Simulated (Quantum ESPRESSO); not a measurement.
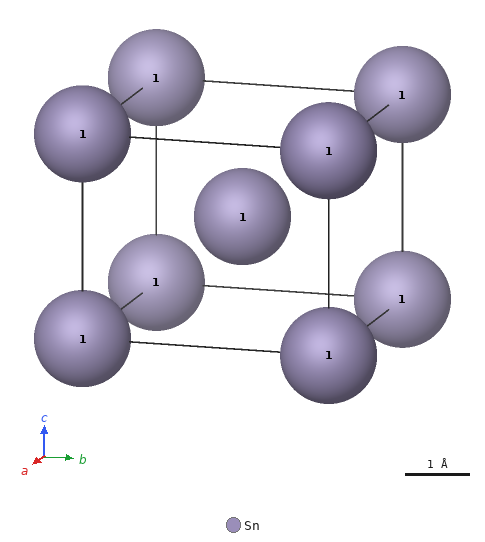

**Figure 1.** The input geometry (spheres-only view of the cell 2 times as large as that of the calculation, set on its symmetry axes, seen slightly off an axis; atoms are numbered from 1 in the order of the input). An atom can appear more than once, as a periodic image.

# Sn: relaxation of cell and atoms

The run: relaxation of cell and atoms of Sn (I4/mmm, 1 atom in the cell). Method and program: Kohn-Sham DFT of a periodic cell, PBEsol, GBRV 1.5 PBEsol, no spin polarisation (Quantum ESPRESSO 7.5).

The structure derives from a Materials Project entry.

## Output
```
This program is part of the open-source Quantum ESPRESSO suite
     for quantum simulation of materials; please cite
         "P. Giannozzi et al., J. Phys.:Condens. Matter 21 395502 (2009);
         "P. Giannozzi et al., J. Phys.:Condens. Matter 29 465901 (2017);
         "P. Giannozzi et al., J. Chem. Phys. 152 154105 (2020);
          URL
     in publications or presentations arising from this work. More details at

     Message from routine setup:
     using ibrav=0 with symmetry is DISCOURAGED, use correct ibrav instead

     K-points division:     npool     =       2
     Subspace diagonalization in iterative solution of the eigenvalue problem:
     a serial algorithm will be used

     G-vector sticks info
     --------------------
     sticks:   dense  smooth     PW     G-vecs:    dense   smooth      PW
     Sum        1483     745    253                39679    13961    2909

     Using Slab Decomposition

     bravais-lattice index     =            0
     lattice parameter (alat)  =       8.0000  a.u.
     unit-cell volume          =     184.5902 (a.u.)^3
     number of atoms/cell      =            1
     number of atomic types    =            1
     number of electrons       =        14.00
     number of Kohn-Sham states=           13
     kinetic-energy cutoff     =      68.0000  Ry
     charge density cutoff     =     544.0000  Ry
     scf convergence threshold =      2.0E-10
     mixing beta               =       0.5000
     number of iterations used =            8  plain     mixing
     energy convergence thresh.=      1.0E-05
     force convergence thresh. =      4.0E-04
     press convergence thresh. =      3.0E-01
     Exchange-correlation= SLA  PW   PSX  PSC
                           (   1   4  10   8   0   0   0)
     nstep                     =           40

     celldm(1)=   8.000000  celldm(2)=   0.000000  celldm(3)=   0.000000
     celldm(4)=   0.000000  celldm(5)=   0.000000  celldm(6)=   0.000000

     crystal axes: (cart. coord. in units of alat)
               a(1) = (  -0.479327   0.479327   0.392298 )
               a(2) = (   0.479327  -0.479327   0.392298 )
               a(3) = (   0.479327   0.479327  -0.392298 )

     reciprocal axes: (cart. coord. in units 2 pi/alat)
               b(1) = ( -0.000000  1.043130  1.274542 )
               b(2) = (  1.043130 -0.000000  1.274542 )
               b(3) = (  1.043130  1.043130  0.000000 )

     PseudoPot. # 1 for Sn read from file:
     sn_pbesol_v1.4.uspp.F.UPF
     Pseudo is Ultrasoft + core correction, Zval = 14.0
     Generated by new atomic code, or converted to UPF format
     Using radial grid of  891 points,  6 beta functions with:
                l(1) =   0
                l(2) =   0
                l(3) =   1
                l(4) =   1
                l(5) =   2
                l(6) =   2
     Q(r) pseudized with  8 coefficients,  rinner =    1.350   1.350   1.350
                                                       1.350   1.350

     atomic species   valence    mass     pseudopotential
     Sn               14.00   118.71000     Sn( 1.00)

     16 Sym. Ops., with inversion, found

   Cartesian axes

     site n.     atom                  positions (alat units)
         1        Sn     tau(   1) = (   0.0000000   0.0000000   0.0000000  )

     number of k points=   102  Fermi-Dirac smearing, width (Ry)=  0.0037

     Number of k-points >= 100: set verbosity='high' to print them.

     Dense  grid:    39679 G-vectors     FFT dimensions: (  48,  48,  48)

     Smooth grid:    13961 G-vectors     FFT dimensions: (  36,  36,  36)

     Initial potential from superposition of free atoms

     starting charge      13.0000, renormalised to      14.0000
     Starting wfcs are    9 randomized atomic wfcs +    4 random wfcs

     Self-consistent Calculation

     iteration #  1     ecut=    68.00 Ry     beta= 0.50
     Davidson diagonalization with overlap
     ethr =  1.00E-02,  avg # of iterations =  7.2

     total energy              =    -158.64327348 Ry
     estimated scf accuracy    <       1.17046286 Ry

     iteration #  2     ecut=    68.00 Ry     beta= 0.50
     Davidson diagonalization with overlap
     ethr =  8.36E-03,  avg # of iterations =  2.0

     total energy              =    -158.91622345 Ry
     estimated scf accuracy    <       0.01178757 Ry

     iteration #  3     ecut=    68.00 Ry     beta= 0.50
     Davidson diagonalization with overlap
     ethr =  8.42E-05,  avg # of iterations =  4.6

     total energy              =    -158.91755783 Ry
     estimated scf accuracy    <       0.00296916 Ry

     iteration #  4     ecut=    68.00 Ry     beta= 0.50
     Davidson diagonalization with overlap
     ethr =  2.12E-05,  avg # of iterations =  2.8

     total energy              =    -158.91794248 Ry
     estimated scf accuracy    <       0.00031831 Ry

     iteration #  5     ecut=    68.00 Ry     beta= 0.50
     Davidson diagonalization with overlap
     ethr =  2.27E-06,  avg # of iterations =  4.0

     total energy              =    -158.91805491 Ry
     estimated scf accuracy    <       0.00001657 Ry

     iteration #  6     ecut=    68.00 Ry     beta= 0.50
     Davidson diagonalization with overlap
     ethr =  1.18E-07,  avg # of iterations =  1.8

     total energy              =    -158.91804918 Ry
     estimated scf accuracy    <       0.00000946 Ry

     iteration #  7     ecut=    68.00 Ry     beta= 0.50
     Davidson diagonalization with overlap
     ethr =  6.75E-08,  avg # of iterations =  2.0

     total energy              =    -158.91805193 Ry
     estimated scf accuracy    <       0.00000003 Ry

     iteration #  8     ecut=    68.00 Ry     beta= 0.50
     Davidson diagonalization with overlap
     ethr =  2.29E-10,  avg # of iterations =  4.3

     total energy              =    -158.91805196 Ry
     estimated scf accuracy    <          3.7E-09 Ry

     iteration #  9     ecut=    68.00 Ry     beta= 0.50
     Davidson diagonalization with overlap
     ethr =  2.65E-11,  avg # of iterations =  2.0

     total energy              =    -158.91805196 Ry
     estimated scf accuracy    <          8.1E-10 Ry

     iteration # 10     ecut=    68.00 Ry     beta= 0.50
     Davidson diagonalization with overlap
     ethr =  5.81E-12,  avg # of iterations =  2.2

     End of self-consistent calculation

     Number of k-points >= 100: set verbosity='high' to print the bands.

     the Fermi energy is    10.5451 ev

!    total energy              =    -158.91805196 Ry
     estimated scf accuracy    <          1.3E-11 Ry
     smearing contrib. (-TS)   =      -0.00034903 Ry
     internal energy E=F+TS    =    -158.91770293 Ry

     The total energy is F=E-TS. E is the sum of the following terms:
     one-electron contribution =     -54.43602206 Ry
     hartree contribution      =      37.32080934 Ry
     xc contribution           =     -42.53831001 Ry
     ewald contribution        =     -99.26418021 Ry

     convergence has been achieved in  10 iterations

     Forces acting on atoms (cartesian axes, Ry/au):

     atom    1 type  1   force =     0.00000000    0.00000000    0.00000000

     Total force =     0.000000     Total SCF correction =     0.000000

     Computing stress (Cartesian axis) and pressure

          total   stress  (Ry/bohr**3)                   (kbar)     P=      -21.86
  -0.00017213   0.00000000   0.00000000          -25.32        0.00        0.00
   0.00000000  -0.00017213   0.00000000            0.00      -25.32        0.00
   0.00000000   0.00000000  -0.00010151            0.00        0.00      -14.93

     BFGS Geometry Optimization
     Energy error            =      3.2E-04 Ry
     Gradient error          =      0.0E+00 Ry/Bohr
     Cell gradient error     =      2.5E+01 kbar

     number of scf cycles    =   1
     number of bfgs steps    =   0

     enthalpy           new  =    -158.9180519642 Ry

     new trust radius        =       0.0116934489 bohr
     new conv_thr            =       0.0000000002 Ry

     new unit-cell volume =    182.54047 a.u.^3 (    27.04971 Ang^3 )
     density =      7.28742 g/cm^3

CELL_PARAMETERS (alat=  8.00000000)
  -0.477263813   0.477263813   0.391302129
   0.477263813  -0.477263813   0.391302129
   0.477263813   0.477263813  -0.391302129

ATOMIC_POSITIONS (crystal)
Sn               0.0000000000        0.0000000000        0.0000000000

     NEW-OLD atomic charge density approx. for the potential
     New effective cutoffs (rho, wfc):  548.65   68.58

     Self-consistent Calculation

[... 41 further cycles ...]
     iteration #  2     ecut=    68.00 Ry     beta= 0.50
     Davidson diagonalization with overlap
     ethr =  8.40E-03,  avg # of iterations =  2.0

     total energy              =    -158.91621424 Ry
     estimated scf accuracy    <       0.01109269 Ry

     iteration #  3     ecut=    68.00 Ry     beta= 0.50
     Davidson diagonalization with overlap
     ethr =  7.92E-05,  avg # of iterations =  3.7

     total energy              =    -158.91807647 Ry
     estimated scf accuracy    <       0.00325881 Ry

     iteration #  4     ecut=    68.00 Ry     beta= 0.50
     Davidson diagonalization with overlap
     ethr =  2.33E-05,  avg # of iterations =  2.2

     total energy              =    -158.91853097 Ry
     estimated scf accuracy    <       0.00054883 Ry

     iteration #  5     ecut=    68.00 Ry     beta= 0.50
     Davidson diagonalization with overlap
     ethr =  3.92E-06,  avg # of iterations =  2.7

     total energy              =    -158.91862995 Ry
     estimated scf accuracy    <       0.00000669 Ry

     iteration #  6     ecut=    68.00 Ry     beta= 0.50
     Davidson diagonalization with overlap
     ethr =  4.78E-08,  avg # of iterations =  3.9

     total energy              =    -158.91863475 Ry
     estimated scf accuracy    <       0.00001156 Ry

     iteration #  7     ecut=    68.00 Ry     beta= 0.50
     Davidson diagonalization with overlap
     ethr =  4.78E-08,  avg # of iterations =  2.0

     total energy              =    -158.91863733 Ry
     estimated scf accuracy    <       0.00000002 Ry

     iteration #  8     ecut=    68.00 Ry     beta= 0.50
     Davidson diagonalization with overlap
     ethr =  1.45E-10,  avg # of iterations =  3.3

     total energy              =    -158.91863734 Ry
     estimated scf accuracy    <          4.1E-09 Ry

     iteration #  9     ecut=    68.00 Ry     beta= 0.50
     Davidson diagonalization with overlap
     ethr =  2.91E-11,  avg # of iterations =  2.0

     total energy              =    -158.91863734 Ry
     estimated scf accuracy    <          1.9E-10 Ry

     iteration # 10     ecut=    68.00 Ry     beta= 0.50
     Davidson diagonalization with overlap
     ethr =  1.34E-12,  avg # of iterations =  2.6

     total energy              =    -158.91863734 Ry
     estimated scf accuracy    <          3.3E-11 Ry

     iteration # 11     ecut=    68.00 Ry     beta= 0.50
     Davidson diagonalization with overlap
     ethr =  2.37E-13,  avg # of iterations =  2.2

     End of self-consistent calculation

     Number of k-points >= 100: set verbosity='high' to print the bands.

     the Fermi energy is    11.3107 ev

!    total energy              =    -158.91863734 Ry
     estimated scf accuracy    <          5.2E-13 Ry
     smearing contrib. (-TS)   =      -0.00033493 Ry
     internal energy E=F+TS    =    -158.91830241 Ry

     The total energy is F=E-TS. E is the sum of the following terms:
     one-electron contribution =     -51.79052773 Ry
     hartree contribution      =      36.37264150 Ry
     xc contribution           =     -42.56693298 Ry
     ewald contribution        =    -100.93348320 Ry

     convergence has been achieved in  11 iterations

     Forces acting on atoms (cartesian axes, Ry/au):

     atom    1 type  1   force =     0.00000000    0.00000000    0.00000000

     Total force =     0.000000     Total SCF correction =     0.000000

     Computing stress (Cartesian axis) and pressure

          total   stress  (Ry/bohr**3)                   (kbar)     P=        1.58
   0.00001187  -0.00000000  -0.00000000            1.75       -0.00       -0.00
  -0.00000000   0.00001187  -0.00000000           -0.00        1.75       -0.00
  -0.00000000   0.00000000   0.00000851           -0.00        0.00        1.25

=------------------------------------------------------------------------------=
   JOB DONE.
=------------------------------------------------------------------------------=
```

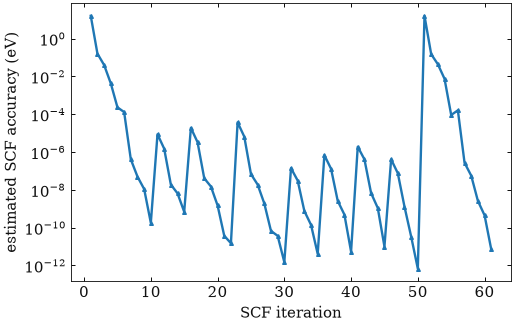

**Figure 2.** Convergence of the self-consistent field: estimated SCF accuracy against the iteration. The field takes 61 iterations in all.

The run was set up as follows.

## Input
```
&CONTROL
  calculation = 'vc-relax'
  prefix = 'pwscf'
  outdir = './tmp'
  pseudo_dir = './pseudo'
  tprnfor = .true.
  tstress = .true.
  disk_io = 'low'
  nstep = 40
  forc_conv_thr = 0.0004
  etot_conv_thr = 1d-05
/
&SYSTEM
  ibrav = 0
  celldm(1) = 8
  nat = 1
  ntyp = 1
  ecutwfc = 68
  ecutrho = 544
  nbnd = 13
  occupations = 'smearing'
  smearing = 'fd'
  degauss = 0.00367493
/
&ELECTRONS
  conv_thr = 2d-10
  electron_maxstep = 120
  mixing_beta = 0.5
/
&IONS
  ion_dynamics = 'bfgs'
/
&CELL
  cell_dynamics = 'bfgs'
  press = 0
  press_conv_thr = 0.3
/
ATOMIC_SPECIES
Sn   118.7100 sn_pbesol_v1.4.uspp.F.UPF
CELL_PARAMETERS alat
 -0.4793265302226   0.4793265302226   0.3922976923850
  0.4793265302226  -0.4793265302226   0.3922976923850
  0.4793265302226   0.4793265302226  -0.3922976923850
ATOMIC_POSITIONS crystal
Sn     0.0000000000    0.0000000000    0.0000000000
K_POINTS automatic
10 10 10 0 0 0
```

Run as:
```bash
OMP_NUM_THREADS=1 mpirun -n 2 pw.x -nk 2 -in pw.in > pw.out
```

## Results in brief

- outcome: converged
- space group (tolerance 0.01 Å): I4/mmm (139)
- electrons treated: 14
- free energy: −2162.1982 eV
- Fermi energy: 11.311 eV
- gap on the k-point mesh: none (metallic)
- pressure: 0.16 GPa
- final volume: 26.05 Å³
- largest force (length of the vector) at the end: under 0.001 eV/Å
- final cell: a = 3.257 Å, b = 3.257 Å, c = 3.257 Å, α = 104.94°, β = 104.94°, γ = 118.96°
- hardware: 2 threads of Arm Neoverse V2, 24 GiB of memory available, shared host
- wall time: 2.3 min (CPU time 4.6 min)
- peak memory: 0.28 GiB
